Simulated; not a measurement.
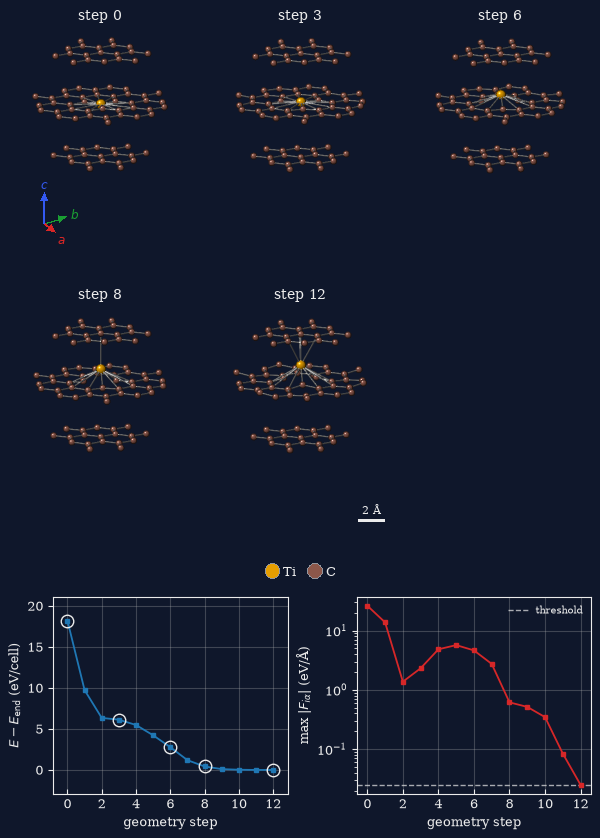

Frames of a relaxation of a defect cell of composition TiC27, marked on the history of the run. A ball-and-stick model of the atoms within 5.8 Å of the atom that moves most (axes of the conventional cell (3 times the calculation's cell) (origin shifted)), seen slightly off an axis. Lengths and directions refer to the drawn axes.

Case: Ti on a C site (c), charge +0, atoms relaxed at the host's cell.

The calculation used DFT PBE, scalar-relativistic, plane waves, PAW. Set-up: plane-wave cutoff 420 eV; k-point mesh 5 × 5 × 5; occupations gaussian; smearing width 0.1 eV; no spin polarisation; atoms relaxed in a fixed cell; force threshold 0.025 eV/Å; at most 45 steps.

Describe the path.

After 12 geometry steps the energy has fallen by 18.205 eV per cell of the calculation. The largest force component goes from 26 to 0.025 eV/Å. The Ti atom moves most: 1.47 Å along +c. By element the largest moves are Ti 1.47 Å, C 0.26 Å. The cell doesn't change. Some distances before and after: C–Ti 4.242 → 2.562 Å, C–Ti 4.475 → 2.936 Å, C–Ti 1.424 → 1.937 Å, C–Ti 2.467 → 2.848 Å. New near contacts form, among them: C–Ti (4.24 → 2.56 Å). Bond angles that change, for instance: Ti–C–C 150.0° → 140.6°, Ti–C–C 120.0° → 116.1°, C–C–C 120.0° → 122.8°. From step 0 to 3: C atoms move most (0.33 Å), energy −12.079 eV per cell of the calculation. From step 3 to 6: the Ti atom moves most (0.59 Å), energy −3.352 eV per cell of the calculation. From step 6 to 8: the Ti atom moves most (0.39 Å), energy −2.353 eV per cell of the calculation. From step 8 to 12: the Ti atom moves most (0.32 Å), energy −0.421 eV per cell of the calculation.

```json
{"step": "0", "E − E(0), meV/atom": "0.00", "largest force component, eV/Å": "26.2091"}
{"step": "1", "E − E(0), meV/atom": "-302.43", "largest force component, eV/Å": "13.7108"}
{"step": "2", "E − E(0), meV/atom": "-423.59", "largest force component, eV/Å": "1.3723"}
{"step": "3", "E − E(0), meV/atom": "-431.41", "largest force component, eV/Å": "2.3095"}
{"step": "4", "E − E(0), meV/atom": "-454.48", "largest force component, eV/Å": "4.8247"}
{"step": "5", "E − E(0), meV/atom": "-499.37", "largest force component, eV/Å": "5.6789"}
{"step": "6", "E − E(0), meV/atom": "-551.13", "largest force component, eV/Å": "4.6226"}
{"step": "7", "E − E(0), meV/atom": "-607.73", "largest force component, eV/Å": "2.7333"}
{"step": "8", "E − E(0), meV/atom": "-635.16", "largest force component, eV/Å": "0.6150"}
{"step": "9", "E − E(0), meV/atom": "-646.48", "largest force component, eV/Å": "0.5153"}
{"step": "10", "E − E(0), meV/atom": "-649.28", "largest force component, eV/Å": "0.3466"}
{"step": "11", "E − E(0), meV/atom": "-650.17", "largest force component, eV/Å": "0.0841"}
{"step": "12", "E − E(0), meV/atom": "-650.18", "largest force component, eV/Å": "0.0250"}
```

Limits of the set-up: the periodic images lie only 6.5 Å apart, so the values are limited by the cell's size.

Run time: the PBE relaxation behind this (28 atoms in its input) needed 3.9 min of wall time on 4 threads of Intel Xeon Platinum 8259CL (Skylake/Cascade Lake), with a peak memory of 1.3 GiB. Command: `dft run input.yaml --threads 4 --pin off --max-ram 10240MiB --backend cpu --events-out ev --progress --plain --runs-dir out`. The machine was shared, and the program was a development build.
